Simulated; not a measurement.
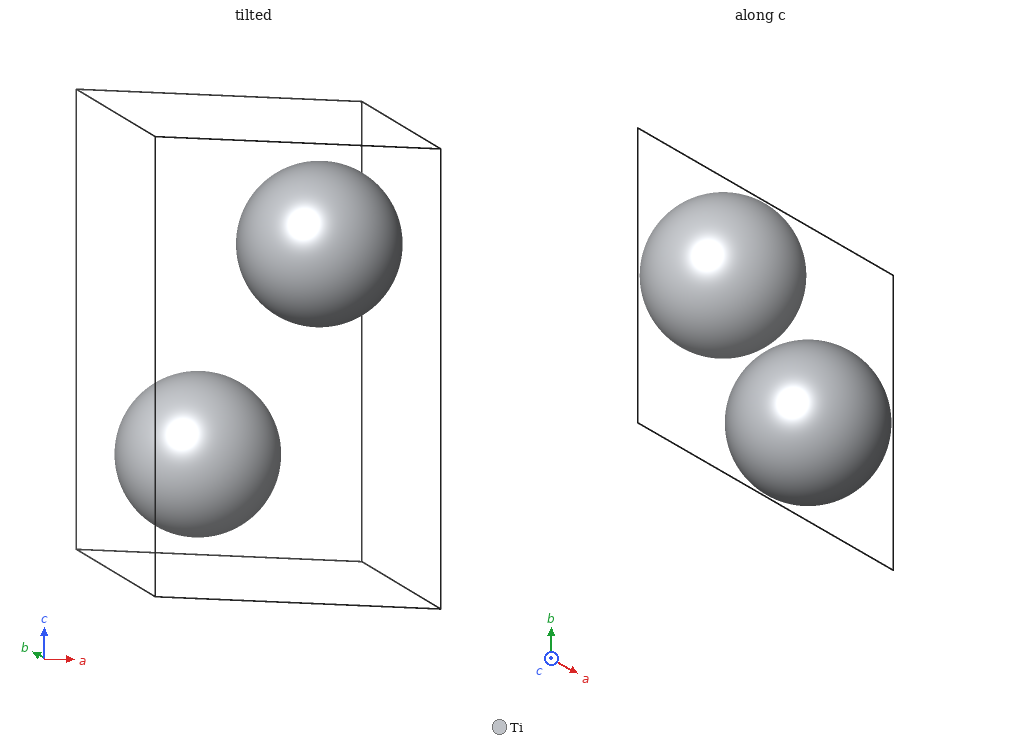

A spheres-only rendering, viewed slightly off an axis and along the c axis. The frame is the conventional unit cell; atoms at its boundary are shown with their periodic copies.

Ti, hexagonal close-packed (Mg type), space group P6_3/mmc (No. 194), a = 2.939 Å, b = 2.939 Å, c = 4.650 Å, α = 90.00°, β = 90.00°, γ = 120.00°. It derives from a structure as deposited in the Crystallography Open Database. Earlier steps of the study may have refined or changed the cell and positions. A calculation with the program used it as input.

This one geometry was computed with an electronic-structure code (DFT, plane waves, PAW) at three levels of theory: PBE, LDA and r2SCAN.

Q: Which level gives the highest pressure at this volume, and what does that say about its equilibrium volume?

A: Highest: PBE (0.0 GPa), which points to the largest equilibrium volume. Lowest, with the smallest volume: LDA (-8.5 GPa). Levels within 0.5 GPa of each other can't be told apart.

Q: How does the band gap change with the level of theory?

A: All levels give a metal.

Q: Collect the results in a table.

A:
| level | cutoff (eV) | k-mesh of the run's cell | gap (eV) | pressure (GPa) |
| --- | --- | --- | --- | --- |
| PBE | 420 | 18×18×10 | metal | 0.0 |
| LDA | 420 | 18×18×10 | metal | -8.5 |
| r2SCAN | 500 | 18×18×10 | metal | -0.6 |

Gaps are taken on the k-mesh, the band path or extra points of each run.

Wall time of the runs with 2 atoms in the input: PBE single point, 20 s on one thread of Arm Neoverse V2; LDA single point, 28 s on one thread of Intel Xeon Platinum 8259CL (Skylake/Cascade Lake); r2SCAN single point, 65 s on one thread of Intel Xeon Platinum 8259CL (Skylake/Cascade Lake). The times give a sense of scale, and aren't a controlled comparison. The hosts were shared, so the times are rough. The program was a development build.
